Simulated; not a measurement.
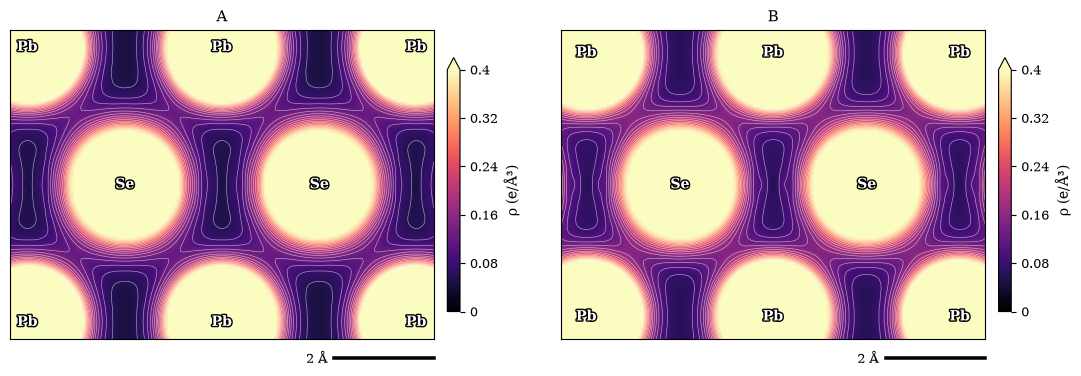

PbSe. The valence charge density (pseudo) of two cells that differ in size, on the (011̄) plane of each (indices in the axes of the calculation cell), at one length scale and on one colour scale: A has 30.1 Å³ an atom and B 26.6.

Theory: DFT PBEsol, scalar-relativistic, plane waves, PAW.

In a PAW calculation such maps are meaningful between the atoms, not at the nuclei.

The larger cell:

```
Pb Se
1.0
     3.91742    0.00000    0.00000
     0.00000    3.91742    0.00000
     0.00000    0.00000    3.91742
Pb Se
1 1
Direct
  0.00000 0.00000 0.00000
  0.50000 0.50000 0.50000
```

The smaller cell: a = 3.762 Å, b = 3.762 Å, c = 3.762 Å, α = 90.00°, β = 90.00°, γ = 90.00°.

Q: What does the compression do to the bonding and the properties?

A: From the larger cell to the smaller, the shortest Pb–Se contact goes from 3.39 to 3.26 Å, and the density at its midpoint from 0.12 to 0.15 e/Å³; the pressure goes from −7 to −2.4 GPa.

Of two timed runs behind this (PBEsol single point; inputs of 2 atoms), the shorter took 27 s of wall time and the longer 28 s, on one thread (processor not recorded). The program was a development build.
